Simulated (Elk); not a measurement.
**A series of single points on Cu3Pt**

System: Cu3Pt (4 atoms in the cell).
Method: Kohn-Sham DFT of a periodic cell, PBEsol, APW+lo converged, no spin polarisation (Elk 11.2.3 (patched build)).

The 7 runs differ only in the geometry, by an even scaling of the cell at fixed fractional positions. The structure derives from an entry of the Crystallography Open Database.

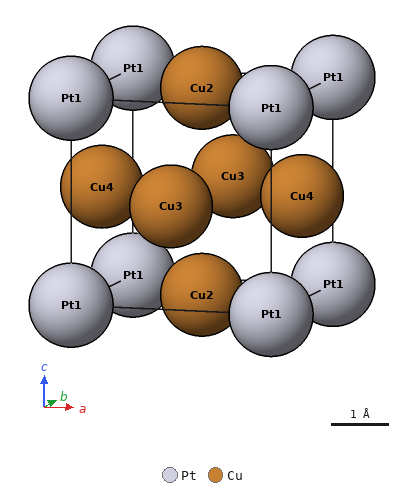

Figure 1. The structure of run 4 (spheres-only view of the cell of the calculation, seen slightly off an axis; atoms are numbered from 1 in the order of the input). An atom can appear more than once, as a periodic image.

### Input of run 4
```
tasks
  0

xctype
  22

rgkmax
  10.0

gmaxvr
  20.0

lmaxapw
  10

lmaxo
  8

nrmtscf
  1.5

nxlo
  2

lorbcnd
  .true.

nempty
  8

epspot
  1e-06

epsengy
  1e-05

maxscl
  120

stype
  3

swidth
  0.001837466

tforce
  .true.

sppath
  './'

avec
  7.01088392236 0.00000000000 0.00000000000
  0.00000000000 7.01088392236 0.00000000000
  0.00000000000 0.00000000000 7.01088392236

atoms
  2
  'Pt.in'
  1
  0.0000000000 0.0000000000 0.0000000000   0.000 0.000 0.000
  'Cu.in'
  3
  0.5000000000 0.5000000000 0.0000000000   0.000 0.000 0.000
  0.5000000000 0.0000000000 0.5000000000   0.000 0.000 0.000
  0.0000000000 0.5000000000 0.5000000000   0.000 0.000 0.000

ngridk
  7 7 7
```

Command:
```bash
OMP_NUM_THREADS=4 elk
```

Lattice vectors (Å) and fractional positions of run 4:
```
   3.710000    0.000000    0.000000
   0.000000    3.710000    0.000000
   0.000000    0.000000    3.710000
Pt  0.000000  0.000000  0.000000
Cu  0.500000  0.500000  0.000000
Cu  0.500000  0.000000  0.500000
Cu  0.000000  0.500000  0.500000
```

Run 3 has the same physical settings and fractional positions; its lattice vectors (Å) are:
```
   3.685100    0.000000    0.000000
   0.000000    3.685100    0.000000
   0.000000    0.000000    3.685100
```

### Results, with one run withheld

| run | volume per atom (Å³) | free energy per atom, from the lowest run given (meV) |
| --- | --- | --- |
| 1 | 12.000 | 5.66 |
| 2 | 12.256 | 0.00 |
| 3 | 12.511 | ? |
| 4 | 12.766 | 8.21 |
| 5 | 13.022 | 20.60 |
| 6 | 13.277 | 37.58 |
| 7 | 13.532 | 58.68 |

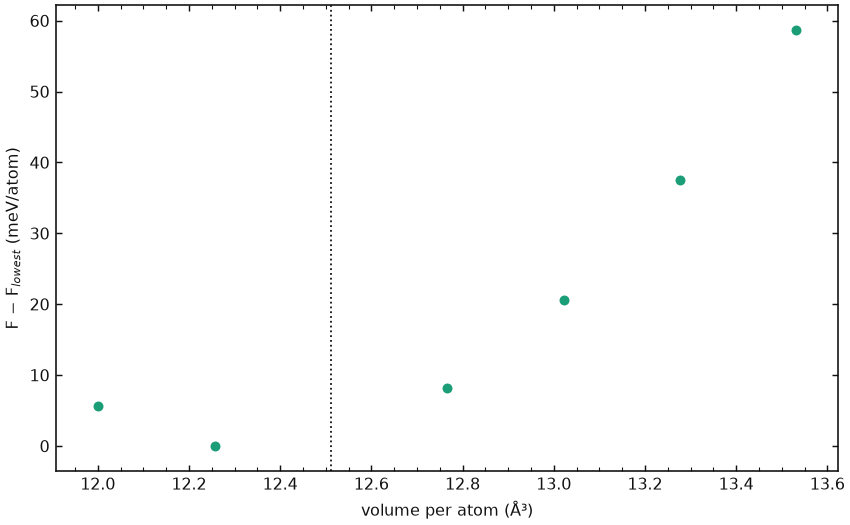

Figure 2. Free energy per atom of the runs given; the dotted line marks run 3.

What should run 3 give?

A cubic polynomial in V^(−2/3) (the Birch–Murnaghan form), fitted to the 6 runs given, misses them by at most 0.01 meV per atom. With x = V^(−2/3) − 0.18285 Å⁻², it reads F = 9.1363 − 4236.8 x + 4.6833e+05 x² + 1.3011e+06 x³ (meV per atom). At run 3 it gives 1.13 meV per atom, and the run itself gives 1.11. The fit has its minimum at 12.337 Å³ per atom, where V d²F/dV² gives 197 GPa: the bulk modulus at this level, since symmetry fixes the shape and the positions.

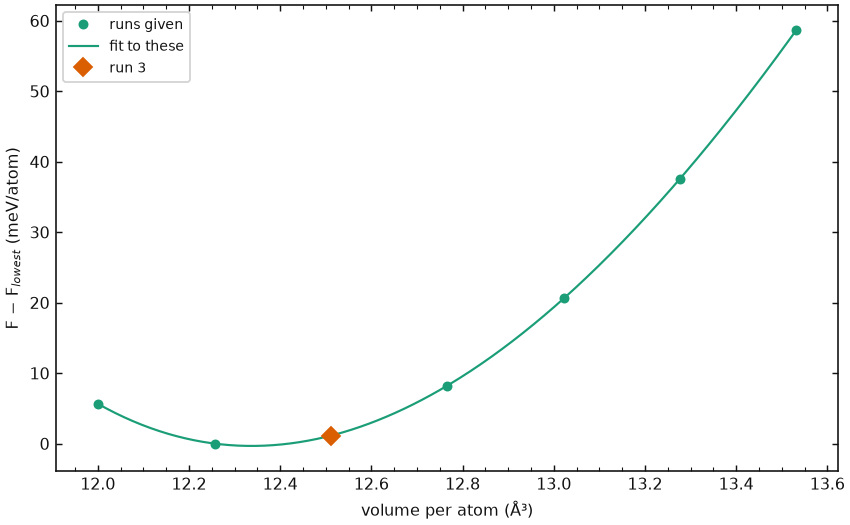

Figure 3. The fit and the withheld run.

### End of the output (run 3)
```
[...]

┌──────────────────────────────┐
│ Self-consistent loop stopped │
└──────────────────────────────┘

Warning : core states of species 1 leak from the muffin-tin :   0.7583641769E-03

Warning : core states of species 2 leak from the muffin-tin :   0.6811496957E-03

Wrote STATE.OUT

Warning : forces can be off the total's slope at a low rgkmax or by a GGA

Forces :
 species :    1 (Pt)
  atom :    1
   Hellmann-Feynman          :    -0.00000000   -0.00000000    0.00000000
   IBS                       :     0.00000000    0.00000000    0.00000000
   total force               :     0.00000000    0.00000000    0.00000000
   total magnitude           :     0.00000000
 species :    2 (Cu)
  atom :    1
   Hellmann-Feynman          :     0.00000000    0.00000000    0.00000000
   IBS                       :    -0.00000000   -0.00000000    0.00000000
   total force               :    -0.00000000   -0.00000000    0.00000000
   total magnitude           :     0.00000000
  atom :    2
   Hellmann-Feynman          :    -0.00000000    0.00000000    0.00000000
   IBS                       :     0.00000000   -0.00000000    0.00000000
   total force               :    -0.00000000    0.00000000    0.00000000
   total magnitude           :     0.00000000
  atom :    3
   Hellmann-Feynman          :     0.00000000    0.00000000    0.00000000
   IBS                       :    -0.00000000   -0.00000000    0.00000000
   total force               :    -0.00000000   -0.00000000    0.00000000
   total magnitude           :     0.00000000
```

Warnings of the run: core states of species 1 leak from the muffin-tin; core states of species 2 leak from the muffin-tin; forces can be off the total's slope: 2 to 8 per cent in diamond at rgkmax 7 and under, 4e-4 Ha/bohr in iron by PBE: check them with a larger rgkmax. Spin–orbit coupling is left out, which matters for Pt.

Run times: 7 timed runs behind this (PBEsol equation of state; inputs of 4 atoms) took 73 to 85 s of wall time each (median 82 s), on 4 threads of Arm Neoverse V1. The hosts were shared with other jobs.
